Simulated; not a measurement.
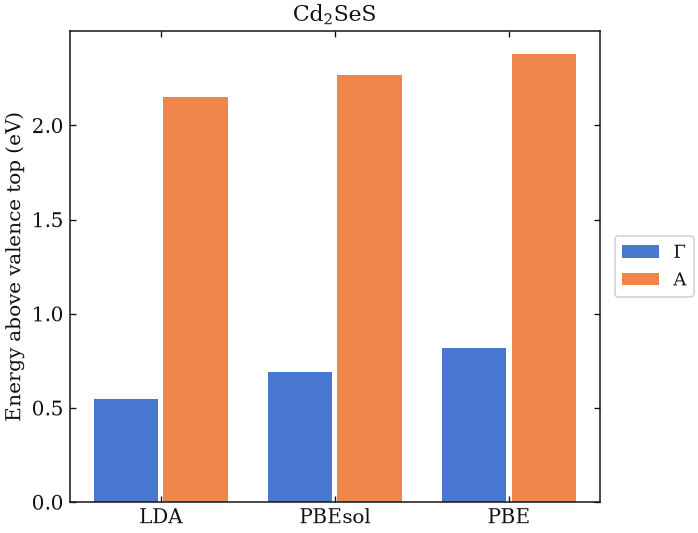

Lowest conduction level at each named k point, counted from the valence-band top at Γ, by several methods on one cell of Cd2SeS, space group P3m1, 4 atoms in the cell, volume scaled by a factor 0.94; a = 4.210 Å, c = 6.865 Å (hexagonal axes). All runs are without spin-orbit coupling and carry no moments.

| method | program | Γ (eV) | A (eV) |
| --- | --- | --- | --- |
| LDA | LAPW | 0.55 | 2.15 |
| PBEsol | LAPW | 0.69 | 2.27 |
| PBE | unnamed code | 0.82 | 2.38 |

Q: Estimate the r2SCAN values. It was run as: r2SCAN, all-electron LAPW, 7×7×4 k mesh, Fermi-Dirac smearing of 0.05 eV.

A: A meta-GGA of this kind opens the gap over the LDA and GGA values shown, the highest of which is 0.82 eV (PBE) at Γ. r2SCAN gives 1.30 eV at Γ and 2.83 eV at A, which is +0.48 eV from PBE at Γ.

Q: How do the methods rank at Γ?

A: From low to high: LDA 0.55, PBEsol 0.69, PBE 0.82, r2SCAN 1.30 eV.

Q: Do the methods agree on which of these conduction levels is lowest?

A: Yes: all put it at Γ.

Settings. LDA: all-electron LAPW, 7×7×4 k mesh, Fermi-Dirac smearing of 0.05 eV. PBEsol: all-electron LAPW, 7×7×4 k mesh, Fermi-Dirac smearing of 0.05 eV. PBE: built-in PAW, 7×7×4 k mesh, 420 eV cutoff, Fermi-Dirac smearing of 0.05 eV.

The runs come from different bases, which adds differences of its own. Spin-orbit coupling is left out, which matters for Se. LDA, GGA and most meta-GGA functionals understate gaps. The cell comes from a database of computed structures, and whether it is the stable form of this composition wasn't checked.

Wall times with 4 atoms in the input: PBE single point, 3.9 s; PBEsol single point, 58 s; r2SCAN single point, 59 s; LDA single point, 66 s. They ran on 2 threads of Intel Xeon Platinum 8488C (Sapphire Rapids) or Intel Xeon at 2.5 GHz (Skylake/Cascade Lake). Launch command of the longest: `dft run input.yaml --threads 2 --pin off --max-ram 6144MiB --backend cpu --events-out ev --progress --plain --runs-dir out`. This isn't a like-for-like benchmark. The hosts were shared, and the program was a development build.
